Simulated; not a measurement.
**A series of single points on SiO₂**

System: SiO₂ (6 atoms in the cell).
Method: DFT r2SCAN, scalar-relativistic, plane waves, PAW, no spin polarisation.

The 8 runs differ only in the geometry, by a shift of atoms along one path in a fixed cell. The shift s is measured from run 5: Si1 moves along the Cartesian direction (0.00, 0.00, −1.00), and Si2 with it in fixed proportion. The structure derives from a Materials Project entry.

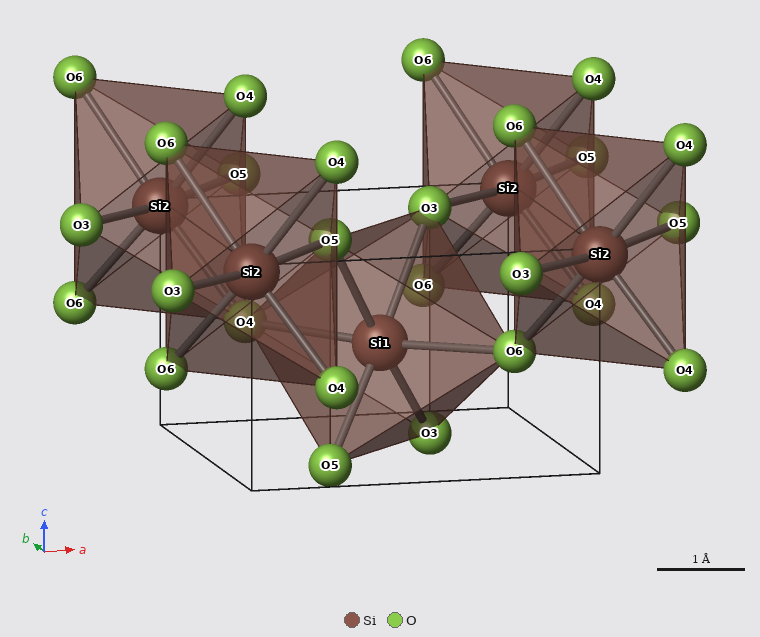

Figure 1. The structure of run 5 (polyhedral view of the cell of the calculation, seen slightly off an axis; polyhedra are completed across the faces of the cell; atoms are numbered from 1 in the order of the input). An atom can appear more than once, as a periodic image.

**Input of run 5**
```yaml
crystal:
  lattice:
    - [4.1854060871, 0.0, 0.0]
    - [0.0, 4.1854060871, 0.0]
    - [0.0, 0.0, 2.6687449852]
  atoms:
    - { symbol: Si, position: [0.5, 0.5, 0.4718969027] }
    - { symbol: Si, position: [0.0, 0.0, -0.0281030973] }
    - { symbol: O, position: [0.6938852015, 0.6938852015, 0.0] }
    - { symbol: O, position: [0.1938852015, 0.8061147985, 0.5] }
    - { symbol: O, position: [0.3061147985, 0.3061147985, 0.0] }
    - { symbol: O, position: [0.8061147985, 0.1938852015, 0.5] }
basis:
  ecutwfc: 500
kpoints:
  mp_grid: { grid: [6, 6, 8] }
hamiltonian:
  xc: r2scan
scf:
  occupations: { method: gaussian, width: 0.05 }
output:
  forces: true
  stress: true
  eigenvalues: true
```

Command:
```bash
dft run input.yaml --threads 1 --pin off --max-ram 2560MiB --backend cpu --events-out ev --progress --plain --runs-dir out
```

Run 3 differs from it as follows:
```diff
-    - { symbol: Si, position: [0.5, 0.5, 0.4718969027] }
-    - { symbol: Si, position: [0.0, 0.0, -0.0281030973] }
+    - { symbol: Si, position: [0.5, 0.5, 0.4906323009] }
+    - { symbol: Si, position: [0.0, 0.0, -0.0093676991] }
```

**Results, with one run withheld**

| run | shift s of Si1 (Å) | free energy per atom, from the lowest run given (meV) | pressure (GPa) | gap on the mesh (eV) | force along the path (eV/Å) |
| --- | --- | --- | --- | --- | --- |
| 1 | −0.2750 | 151.19 | 11.20 | 6.25 | 9.897 |
| 2 | −0.1750 | 29.69 | 2.76 | 6.44 | 4.772 |
| 3 | −0.0500 | ? | ? | ? | ? |
| 4 | −0.0250 | 0.00 | 0.68 | 6.49 | −2.364 |
| 5 | 0.0000 | 12.34 | 1.55 | 6.47 | −3.560 |
| 6 | 0.0500 | 52.14 | 4.33 | 6.40 | −6.006 |
| 7 | 0.0750 | 79.78 | 6.26 | 6.35 | −7.268 |
| 8 | 0.1000 | 112.75 | 8.54 | 6.30 | −8.563 |

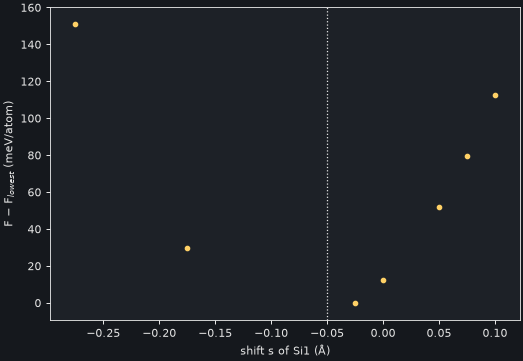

Figure 2. Free energy per atom of the runs given; the dotted line marks run 3.

Fit the runs given and predict run 3.

A cubic polynomial in the coordinate, fitted to the 7 runs given, misses them by at most 0.30 meV per atom. With x = s + 0.0357, it reads F = −4.1329 + 317.15 x + 4011 x² − 109.07 x³ (meV per atom). At run 3 it gives −7.85 meV per atom, and the run itself gives −7.38. The slope of the fit gives a force −dF/ds of −1.214 eV/Å along the path (summed over the atoms that move), and the printed forces give −1.179 eV/Å. The fit has its minimum at s = −0.0752 Å. The gap on the mesh lies between 6.25 eV (run 1) and 6.51 eV (run 3); run 3 has 6.51 eV. These are gaps of this functional on this mesh, which can miss the band edges; they aren't the measured gap.

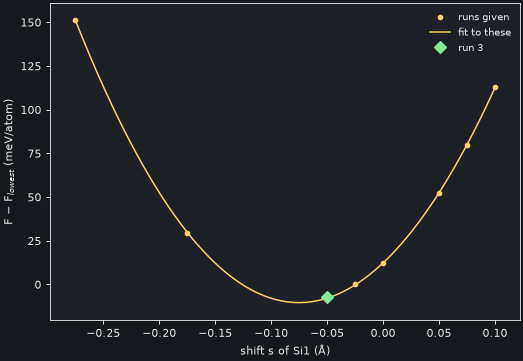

Figure 3. The fit and the withheld run.

**Output, shortened to warnings, some set-up lines, iterations and results (run 3)**
```
Basis set: ecut = 500 eV, 1177 PW (Γ), exchange–correlation on 128×128×80 points (64 copies of the dense FFT grid, shifted against one another)
Symmetry: 8 space group operations
k-points: 50 of 288 (time reversal used)
Initial density: superposition of atomic densities (neutral atoms: chi_scale 0, normalization atom), corrected by the library's trained network
[...]
SCF iter   1: F=—  HF=-3559.025192 eV  |F-HF|=—  |Δ(HF+E_count)|=         —  Δρ=1.18e-2  dr2=5.87e-2  dr2_τ=5.23e-1  ethr=1.77e-3  ⟨swp⟩=6.2  Hψ=6132  notcnv=0  defer=2
SCF iter   2: F=—  HF=-3559.321404 eV  |F-HF|=—  |Δ(HF+E_count)|=   2.96e-1  Δρ=6.40e-3  dr2=7.25e-3  dr2_τ=1.53e-3  ethr=1.83e-4  ⟨swp⟩=3.0  Hψ=2689  notcnv=0  defer=86
SCF iter   3: F=—  HF=-3559.322242 eV  |F-HF|=—  |Δ(HF+E_count)|=   8.38e-4  Δρ=1.91e-3  dr2=6.51e-4  dr2_τ=1.10e-4  ethr=2.26e-5  ⟨swp⟩=3.0  Hψ=1791  notcnv=0  defer=36
SCF iter   4: F=—  HF=-3559.322296 eV  |F-HF|=—  |Δ(HF+E_count)|=   5.40e-5  Δρ=2.15e-4  dr2=1.17e-5  dr2_τ=1.41e-6  ethr=2.03e-6  ⟨swp⟩=2.6  Hψ=1811  notcnv=0  defer=36
SCF iter   5: F=—  HF=-3559.322294 eV  |F-HF|=—  |Δ(HF+E_count)|=   1.81e-6  Δρ=8.17e-5  dr2=2.58e-6  dr2_τ=1.36e-7  ethr=3.66e-8  ⟨swp⟩=2.0  Hψ=1734  notcnv=0  defer=36
SCF iter   6: F=—  HF=-3559.322294 eV  |F-HF|=—  |Δ(HF+E_count)|=   2.23e-8  Δρ=2.20e-5  dr2=1.76e-7  dr2_τ=4.80e-9  ethr=8.07e-9  ⟨swp⟩=2.8  Hψ=1932  notcnv=0  defer=36
SCF iter   7: F=-3559.322294 eV  HF=-3559.322294 eV  |F-HF|=2.07e-10  |Δ(HF+E_count)|=   3.11e-9  Δρ=1.55e-6  dr2=7.40e-10  dr2_τ=5.88e-11  ethr=3.13e-10  ⟨swp⟩=9.0  Hψ=4903  …
SCF 1 converged in 7 iterations: F = -3559.322294 eV  dr2 = 7.40e-10
SCF converged after 7 iterations
Free energy (F): -3559.322294 eV
Harris-Foulkes:  -3559.322294 eV  (|F-HF|=2.07e-10)
Internal energy: -3559.322294 eV  (E = F + TS)
E sigma→0 (E₀):  -3559.322294 eV
Fermi energy:    13.367470 eV
--- Per-component energies (eV) ---
  E_band       = 42.508039
  E_kinetic    = 820.164129
  E_local      = -1224.916212  (includes V_loc(G=0)·N_el)
  E_nonlocal   = 231.750715
  E_hartree    = 437.878582
  E_xc         = -404.034549
  E_vxc        = -533.697418  (∫ρ·V_xc dr)
  E_paw        = -1683.078770  (= ΣΔE_a)
  E_vpaw       = -158.459805  (= ΣTr[D̂ρ^β])
  E_aug_tail   = 0.004656  (compensation charges beyond the density's cutoff)
  E_vtau       = 31.905667  (kinetic-family band-sum trace: ∫τ·v_τ [+ j·A + Jᵃ·Aᵃ] dr)
  E_ewald      = -1736.810216
  E_core_change = -0.280630  (= ΣΔE_core)
  E_smearing   = -0.000000  (= −TS)
  E_closure    = -0.000000  (closes the sum)
  Σ components = -3559.322294   (vs F -3559.322294, Δ=0.00e0)
--- Forces (eV/Å), atoms counted from 1 ---
  atom   1  Si    -0.00000000     0.00000000     0.58971066
  atom   2  Si    -0.00000000    -0.00000000     0.58971066
  atom   3  O      0.01606339     0.01606339    -0.29485650
  atom   4  O      0.01606339    -0.01606339    -0.29485650
  atom   5  O     -0.01606339    -0.01606339    -0.29485650
  atom   6  O     -0.01606339     0.01606339    -0.29485650
  max |Σ_I F_I| component: 4.70e-6 eV/Å
--- Stress (GPa, compression-positive) ---
        0.118294       0.000000      -0.000000
        0.000000       0.118294       0.000000
       -0.000000       0.000000       0.248925
  P = ⅓ Tr σ = 0.1618 GPa (1.618 kbar)
```

Run times: 8 timed runs behind this (r2SCAN single point; inputs of 6 atoms) needed 5.3 to 5.7 s of wall time each (median 5.4 s), on one thread of Intel Xeon 6975P-C (Granite Rapids). The hosts were shared, and the program was a development build.
